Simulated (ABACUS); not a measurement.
# SrNbO3 (Pm-3m) in ABACUS: reference runs

How does SrNbO3 come out in PBEsol? The cell is run as given and disturbed.

All numbers are computed with ABACUS 3.10.1; they aren't measurements. Logs are shortened: lines on timing, memory, paths and dates and some standing lists are left out, and cuts for length are marked.

## 1. The crystal as given

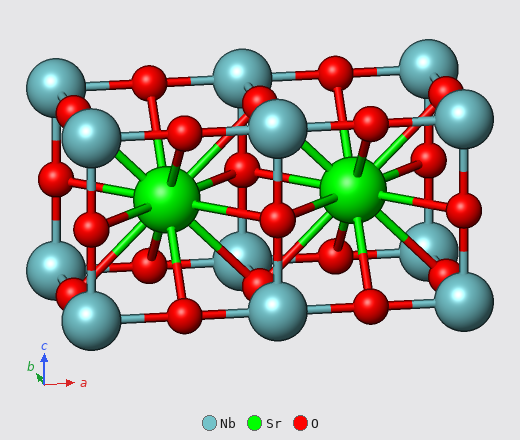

The structure, seen slightly off an axis (niobium teal, strontium green, oxygen red).

The cell comes from a database or a generator and needn't be the stable form of this composition.

## 2. Single point, PBEsol

Contents of INPUT:

```
INPUT_PARAMETERS
suffix              SrNbO3
calculation         scf
basis_type          pw
pseudo_dir          ./
symmetry            1
dft_functional      pbesol
ecutwfc             84
pseudo_rcut         7
nspin               1
nbands              26
ks_solver           dav
smearing_method     fd
smearing_sigma      0.00367493
scf_thr             1e-08
scf_nmax            100
mixing_type         broyden
mixing_beta         0.7
cal_force           1
cal_stress          1
kpar                4
```

Contents of STRU:

```
ATOMIC_SPECIES
Nb 92.9064 Nb.upf
Sr 87.6200 Sr.upf
O 15.9990 O.upf

LATTICE_CONSTANT
1.8897261246

LATTICE_VECTORS
4.0696897567 0.0000000000 0.0000000000
0.0000000000 4.0696897567 0.0000000000
0.0000000000 0.0000000000 4.0696897567

ATOMIC_POSITIONS
Direct

Nb
0.0
1
0.0000000000 0.0000000000 0.0000000000 1 1 1

Sr
0.0
1
0.5000000000 0.5000000000 0.5000000000 1 1 1

O
0.0
3
0.5000000000 0.0000000000 0.0000000000 1 1 1
0.0000000000 0.0000000000 0.5000000000 1 1 1
0.0000000000 0.5000000000 0.0000000000 1 1 1
```

Contents of KPT:

```
K_POINTS
0
Gamma
7 7 7 0 0 0
```

Potentials or basis: PseudoDojo NC SR 0.4.1 PBEsol standard, plane waves.

Command:

```
$ OMP_NUM_THREADS=1 mpirun -np 4 abacus > log
```

running log:

```text
ABACUS v3.10.1

               Atomic-orbital Based Ab-initio Computation at UStc

 ------------------------------------------------------------------------------------

 READING GENERAL INFORMATION
                           global_out_dir = OUT.SrNbO3/
                           global_in_card = INPUT
                               pseudo_dir = ./
                              orbital_dir =
                                    DSIZE = 4
                                    GSIZE = 1

 READING UNITCELL INFORMATION
                                    ntype = 3
                  lattice constant (Bohr) = 1.88973
              lattice constant (Angstrom) = 1

 READING ATOM TYPE 1
                               atom label = Nb
                      L=0, number of zeta = 1
                      L=1, number of zeta = 1
                      L=2, number of zeta = 1
             number of atom for this type = 1

 READING ATOM TYPE 2
                               atom label = Sr
                      L=0, number of zeta = 1
                      L=1, number of zeta = 1
                      L=2, number of zeta = 1
             number of atom for this type = 1

 READING ATOM TYPE 3
                               atom label = O
                      L=0, number of zeta = 1
                      L=1, number of zeta = 1
                      L=2, number of zeta = 1
             number of atom for this type = 3

                        TOTAL ATOM NUMBER = 5
DIRECT COORDINATES
    atom                   x                   y                   z     mag                  vx                  vy                  vz
taud_Nb1            0.0000000000        0.0000000000        0.0000000000  0.0000        0.0000000000        0.0000000000        0.0000000000
taud_Sr1            0.5000000000        0.5000000000        0.5000000000  0.0000        0.0000000000        0.0000000000        0.0000000000
taud_O1            0.5000000000        0.0000000000        0.0000000000  0.0000        0.0000000000        0.0000000000        0.0000000000
taud_O2            0.0000000000        0.0000000000        0.5000000000  0.0000        0.0000000000        0.0000000000        0.0000000000
taud_O3            0.0000000000        0.5000000000        0.0000000000  0.0000        0.0000000000        0.0000000000        0.0000000000

                          Volume (Bohr^3) = 454.863
                             Volume (A^3) = 67.4036

 Lattice vectors: (Cartesian coordinate: in unit of a_0)
             +4.06969                  +0                  +0
                   +0            +4.06969                  +0
                   +0                  +0            +4.06969
 Reciprocal vectors: (Cartesian coordinate: in unit of 2 pi/a_0)
            +0.245719                  -0                  +0
                   -0           +0.245719                  -0
                   +0                  -0           +0.245719
 The esolver type has been set to : ksdft_pw

                PAO radial cut off (Bohr) = 7

 Read in pseudopotential file is Nb.upf
                     pseudopotential type = NC
          exchange-correlation functional = PBESOL
                 nonlocal core correction = 1
                        valence electrons = 13
                                     lmax = 2
                           number of zeta = 4
                     number of projectors = 6
                           L of projector = 0
[... 5 lines left out ...]
                PAO radial cut off (Bohr) = 7

 Read in pseudopotential file is Sr.upf
                     pseudopotential type = NC
          exchange-correlation functional = PBESOL
                 nonlocal core correction = 1
                        valence electrons = 10
                                     lmax = 2
                           number of zeta = 3
                     number of projectors = 6
                           L of projector = 0
[... 5 lines left out ...]
                PAO radial cut off (Bohr) = 7

 Read in pseudopotential file is O.upf
                     pseudopotential type = NC
          exchange-correlation functional = PBESOL
                 nonlocal core correction = 1
                        valence electrons = 6
                                     lmax = 2
                           number of zeta = 2
                     number of projectors = 5
                           L of projector = 0
                           L of projector = 0
                           L of projector = 1
                           L of projector = 1
                           L of projector = 2
     initial pseudo atomic orbital number = 27

 SETUP THE ELECTRONS NUMBER
            electron number of element Nb = 13
      total electron number of element Nb = 13
            electron number of element Sr = 10
      total electron number of element Sr = 10
             electron number of element O = 6
       total electron number of element O = 18
            AUTOSET number of electrons:  = 41
                           occupied bands = 21
                                   NBANDS = 26
[... 66 lines left out ...]
 SETUP K-POINTS
                                    nspin = 1
                   Input type of k points = Monkhorst-Pack(Gamma)
                                   nkstot = 343
                       right hand lattice = 1
(for reciprocal lattice: )
                             BRAVAIS TYPE = 1
                     BRAVAIS LATTICE NAME = 01. Cubic P (simple)
                                    ibrav = 1
                       right hand lattice = 1
(for k-lattice: )
                             BRAVAIS TYPE = 1
                     BRAVAIS LATTICE NAME = 01. Cubic P (simple)
                                    ibrav = 1
                       right hand lattice = 1
                        ROTATION MATRICES = 48
                               nkstot_ibz = 20
K-POINTS REDUCTION ACCORDING TO SYMMETRY
     IBZ    DIRECT_X    DIRECT_Y    DIRECT_Z  WEIGHT  ibz2bz
       1  0.00000000  0.00000000  0.00000000  0.0029       0
       2  0.14285714  0.00000000  0.00000000  0.0175       1
       3  0.28571429  0.00000000  0.00000000  0.0175       2
       4  0.42857143  0.00000000  0.00000000  0.0175       3
       5  0.14285714  0.14285714  0.00000000  0.0350       8
       6  0.28571429  0.14285714  0.00000000  0.0700       9
[... 12 lines left out ...]
      19  0.42857143  0.28571429  0.42857143  0.0700     122
      20  0.42857143  0.42857143  0.42857143  0.0233     171

                               nkstot now = 20
[... K-POINTS DIRECT COORDINATES: 20 rows ...]

           k-point number in this process = 5
       minimum distributed K point number = 5
[... stars of the k points ...]

[... K-POINTS CARTESIAN COORDINATES: 5 rows ...]

[... K-POINTS DIRECT COORDINATES: 5 rows ...]

 SETUP PLANE WAVES FOR WAVE FUNCTIONS
     energy cutoff for wavefunc (unit:Ry) = 84
              fft grid for wave functions = [ 45, 45, 45 ]
                    number of plane waves = 6619
                         number of sticks = 421

 PARALLEL PW FOR WAVE FUNCTIONS
     PROC   COLUMNS(POT)             PW
        1            421           6619
 --------------- sum -------------------
        1            421           6619

 SETUP NONLOCAL PSEUDOPOTENTIALS IN PLANE WAVE BASIS
 Nb non-local projectors:
 projector 1 L=0
 projector 2 L=0
 projector 3 L=1
 projector 4 L=1
 projector 5 L=2
 projector 6 L=2
 Sr non-local projectors:
 projector 1 L=0
 projector 2 L=0
 projector 3 L=1
 projector 4 L=1
 projector 5 L=2
 projector 6 L=2
 O non-local projectors:
 projector 1 L=0
 projector 2 L=0
 projector 3 L=1
 projector 4 L=1
 projector 5 L=2
      TOTAL NUMBER OF NONLOCAL PROJECTORS = 75

 Init Non-Local PseudoPotential table :
 Init Non-Local-Pseudopotential done.

                                     npwx = 5926

 Make real space PAO into reciprocal space.
       max mesh points in Pseudopotential = 701
     dq(describe PAO in reciprocal space) = 0.01
                                    max q = 1104

 number of pseudo atomic orbitals for Nb is 4
WARNING: norm of atomic wavefunction # 3 of atomic type Nb is 0.997934, renormalized
WARNING: norm of atomic wavefunction # 4 of atomic type Nb is 0.98691, renormalized

 number of pseudo atomic orbitals for Sr is 3
WARNING: norm of atomic wavefunction # 3 of atomic type Sr is 0.96965, renormalized

 number of pseudo atomic orbitals for O is 2
WARNING: norm of atomic wavefunction # 2 of atomic type O is 0.999978, renormalized

 -------------------------------------------
 SELF-CONSISTENT
 -------------------------------------------
                                 init_chg = atomic

 PW ALGORITHM --------------- ION=   1  ELEC=   1--------------------------------

 Density error is 1.76448649607
                          Error Threshold = 0.01
----------------------------------------------------------
     Energy           Rydberg                 eV
----------------------------------------------------------
 E_KohnSham     -291.5905865650      -3967.2934604456
 E_Harris       -289.1312587698      -3933.8325891812
 E_Fermi        1.0332856866         14.0585729997
----------------------------------------------------------
[... 99 lines left out ...]
 Density error is 2.03565049608e-10
                          Error Threshold = 5.18947761825e-11
----------------------------------------------------------
     Energy           Rydberg                 eV
----------------------------------------------------------
 E_KohnSham     -292.3988701172      -3978.2907223556
 E_KS(sigma->0) -292.3985369799      -3978.2861897904
 E_Harris       -292.3987461496      -3978.2890356905
 E_band         -13.1112241772       -178.3873565657
 E_one_elec     -65.5700779741       -892.1266787518
 E_Hartree      56.2419831636        765.2114378446
 E_xc           -67.4050858546       -917.0932418017
 E_Ewald        -215.6650231775      -2934.2731745163
 E_entropy(-TS) -0.0006662746        -0.0090651304
 E_descf        0.0000000000         0.0000000000
 E_exx          0.0000000000         0.0000000000
 E_Fermi        0.9539234763         12.9787947342
----------------------------------------------------------

 charge density convergence is achieved
 final etot is -3978.2907224 eV
 EFERMI = 12.978794734 eV

 STATE ENERGY(eV) AND OCCUPATIONS    NSPIN == 1
 1/5 kpoint (Cartesian) = 0.0000 0.0000 0.0000 (5887 pws)
       1       -43.5273     0.00583090
       2       -23.2776     0.00583090
       3       -19.7382     0.00583090
       4       -19.7382     0.00583090
       5       -19.7382     0.00583090
       6       -7.23541     0.00583090
[... 130 lines left out ...]
      25        15.3868    8.49135e-23
      26        15.3915    7.73310e-23

------------------------------------------------------------------------------------------
 TOTAL-FORCE (eV/Angstrom)
------------------------------------------------------------------------------------------
                       Nb1         0.0000000000         0.0000000000         0.0000000000
                       Sr1         0.0000000000         0.0000000000         0.0000000000
                        O1         0.0000000000         0.0000000000         0.0000000000
                        O2         0.0000000000         0.0000000000         0.0000000000
                        O3         0.0000000000         0.0000000000         0.0000000000
------------------------------------------------------------------------------------------

----------------------------------------------------------------
 TOTAL-STRESS (KBAR)
----------------------------------------------------------------
       -70.1964410319        -0.0000000000         0.0000000000
        -0.0000000000       -70.1964410319         0.0000000000
         0.0000000000         0.0000000000       -70.1964410319
----------------------------------------------------------------
 TOTAL-PRESSURE: -70.196441 KBAR

 --------------------------------------------
 !FINAL_ETOT_IS -3978.2907223556258032 eV
 --------------------------------------------
```

Run time: 10 s. Hardware: 4 MPI ranks of Intel Xeon 6975P-C (Granite Rapids), shared host; peak memory 0.52 GiB.

Results:

| Property | Result |
| --- | --- |
| Free energy | -3978.2907 eV |
| Pressure | -7.0 GPa |
| Band gap on the k mesh | none (metal or under the smearing width) |

Caveat: an odd number of electrons without spin polarisation forces a metal; a magnetic or distorted state may lie lower.

## 3. Single point, PBEsol (atoms moved at random, drawn with an rms of 0.05 Å)

INPUT is that of step 2.

Contents of STRU:

```
ATOMIC_SPECIES
Nb 92.9064 Nb.upf
Sr 87.6200 Sr.upf
O 15.9990 O.upf

LATTICE_CONSTANT
1.8897261246

LATTICE_VECTORS
4.0696897567 0.0000000000 0.0000000000
0.0000000000 4.0696897567 0.0000000000
0.0000000000 0.0000000000 4.0696897567

ATOMIC_POSITIONS
Direct

Nb
0.0
1
0.0008520000 -0.0093530000 0.0064920000 1 1 1

Sr
0.0
1
0.5007880000 0.5150940000 0.4951850000 1 1 1

O
0.0
3
0.5095340000 -0.0150360000 0.0044980000 1 1 1
-0.0057430000 -0.0021650000 0.5033190000 1 1 1
-0.0163400000 0.5006790000 -0.0113230000 1 1 1
```

KPT is that of step 2.

Potentials or basis: PseudoDojo NC SR 0.4.1 PBEsol standard, plane waves.

Command:

```
$ OMP_NUM_THREADS=1 mpirun -np 4 abacus > log
```

running log:

```text
ABACUS v3.10.1

               Atomic-orbital Based Ab-initio Computation at UStc

 ------------------------------------------------------------------------------------

 READING GENERAL INFORMATION
                           global_out_dir = OUT.SrNbO3/
                           global_in_card = INPUT
                               pseudo_dir = ./
                              orbital_dir =
                                    DSIZE = 4
                                    GSIZE = 1

 READING UNITCELL INFORMATION
                                    ntype = 3
                  lattice constant (Bohr) = 1.88973
[... 428 lines left out ...]
       2       -23.2602     0.00583090
       3       -19.7553     0.00583090
       4       -19.7459     0.00583090
       5       -19.7425     0.00583090
       6       -7.24442     0.00583090
[... 158 lines left out ...]
      25        15.3949    1.30925e-23
      26        15.4393    5.38081e-24

[... levels at 37 further k points ...]

------------------------------------------------------------------------------------------
 TOTAL-FORCE (eV/Angstrom)
------------------------------------------------------------------------------------------
                       Nb1        -0.0347787316         0.6331161526        -0.5397665692
                       Sr1         0.0951738344        -0.1123689639         0.1197770075
                        O1        -0.8713143861         0.1628237514         0.0825280836
                        O2         0.3009816945        -0.0993327804        -0.0604767973
                        O3         0.5099375889        -0.5842381598         0.3979382754
------------------------------------------------------------------------------------------

----------------------------------------------------------------
 TOTAL-STRESS (KBAR)
----------------------------------------------------------------
       -65.5649946418        -0.7038527332        -0.1836872538
        -0.7038527332       -64.0127973241        -0.5550977069
        -0.1836872538        -0.5550977069       -67.5617211800
----------------------------------------------------------------
 TOTAL-PRESSURE: -65.713171 KBAR

 --------------------------------------------
 !FINAL_ETOT_IS -3978.2154246447016703 eV
 --------------------------------------------
```

stdout:

```text
ABACUS v3.10.1

               Atomic-orbital Based Ab-initio Computation at UStc

%%%%%%%%%%%%%%%%%%%%%%%%%%%%%%%%%%%%%%%%%%%%%%%%%%%%%%%%%%%%%%%%%%%%%%%%%%%%%%%%%%%%%%%%%%%%%%%%%%%%%%%%%
 Warning: the number of valence electrons in pseudopotential > 5 for Nb: [Kr] 4d4 5s1
[... 38 lines left out ...]
 TOTAL-STRESS (KBAR)
----------------------------------------------------------------
       -65.5649946418        -0.7038527332        -0.1836872538
        -0.7038527332       -64.0127973241        -0.5550977069
        -0.1836872538        -0.5550977069       -67.5617211800
----------------------------------------------------------------
 TOTAL-PRESSURE: -65.713171 KBAR
```

It took 80 s on 4 MPI ranks of Intel Xeon 6975P-C (Granite Rapids), shared host; peak memory 0.92 GiB.

Results:

```yaml
Free_energy: -3978.2154 eV
Pressure: -6.6 GPa
Largest_force: 0.890 eV/Å
Band_gap_on_the_k_mesh: none (metal or under the smearing width)
```

Forces on the atoms (eV/Å):
```
Nb  -0.035  0.633 -0.540
Sr   0.095 -0.112  0.120
O   -0.871  0.163  0.083
O    0.301 -0.099 -0.060
O    0.510 -0.584  0.398
```

Stress tensor (GPa, compression positive):
```
-6.56 -0.07 -0.02
-0.07 -6.40 -0.06
-0.02 -0.06 -6.76
```

Levels at points of the mesh, in eV from the Fermi level:
| k point | band 17 | band 18 | band 19 | band 20 | band 21 | band 22 | band 23 | band 24 |
| --- | --- | --- | --- | --- | --- | --- | --- | --- |
| (0.00, 0.00, 0.00) | -4.51 | -3.94 | -3.89 | -3.88 | -1.08 | -1.06 | -0.98 | 1.58 |

Caveat: an odd number of electrons without spin polarisation forces a metal; a magnetic or distorted state may lie lower.
